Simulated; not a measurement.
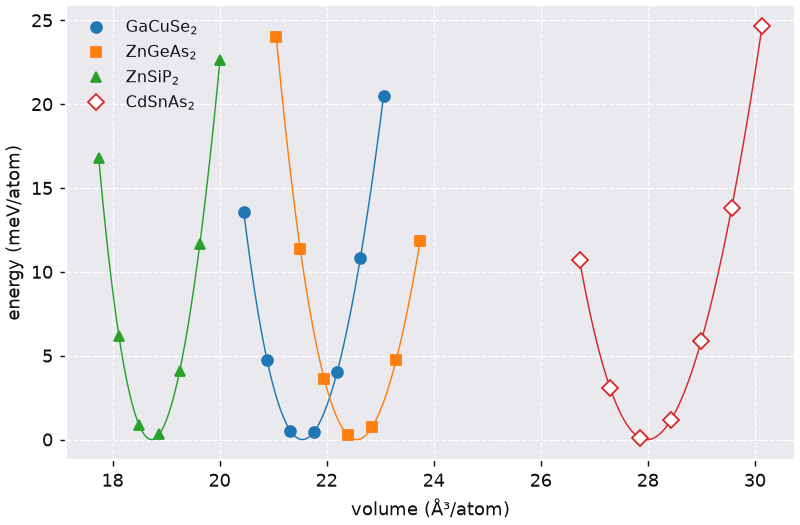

Plotted: energy against volume, with one curve for each compound, for CdSnAs₂, GaCuSe₂, ZnGeAs₂ and ZnSiP₂ (all in space group I-42d (No. 122)).

How it was computed, with an electronic-structure code: all-electron LAPW DFT, no spin polarisation; energies at scaled volumes of the given cell, shape and fractions fixed, counted from the fit's minimum, third-order Birch-Murnaghan fit. Level: PBEsol.

occupations Fermi–Dirac; smearing width 0.05 eV; potentials all electron LAPW, scalar relativistic.

Settings that differ: GaCuSe2: k mesh 7×7×7; ZnGeAs2: k mesh 7×7×7; ZnSiP2: k mesh 7×7×7; CdSnAs2: k mesh 6×6×6.

Give the values behind the plot as a table.

GaCuSe₂:
| volume (Å³/atom) | energy (meV/atom) |
| --- | --- |
| 20.45 | 13.54 |
| 20.89 | 4.72 |
| 21.32 | 0.53 |
| 21.76 | 0.44 |
| 22.19 | 4.01 |
| 22.63 | 10.81 |
| 23.06 | 20.50 |

ZnGeAs₂:
| volume (Å³/atom) | energy (meV/atom) |
| --- | --- |
| 21.06 | 24.00 |
| 21.51 | 11.36 |
| 21.96 | 3.62 |
| 22.40 | 0.24 |
| 22.85 | 0.76 |
| 23.30 | 4.75 |
| 23.75 | 11.84 |

ZnSiP₂:
| volume (Å³/atom) | energy (meV/atom) |
| --- | --- |
| 17.74 | 16.79 |
| 18.12 | 6.16 |
| 18.50 | 0.86 |
| 18.88 | 0.33 |
| 19.25 | 4.07 |
| 19.63 | 11.64 |
| 20.01 | 22.65 |

CdSnAs₂:
| volume (Å³/atom) | energy (meV/atom) |
| --- | --- |
| 26.72 | 10.71 |
| 27.29 | 3.10 |
| 27.86 | 0.10 |
| 28.43 | 1.17 |
| 29.00 | 5.89 |
| 29.57 | 13.83 |
| 30.14 | 24.65 |

Limits of the calculation: the atomic fractions, and in a volume scan the shape, are frozen while scaling, which makes layered, chain and framework solids too stiff.

Time and hardware: 4 timed runs behind this (PBEsol equation of state; inputs of 8 atoms) needed 7.2 to 14 min of wall time each, on 4 threads of various Intel Xeon processors. The hosts were shared, so the times are rough. The program was a development build.
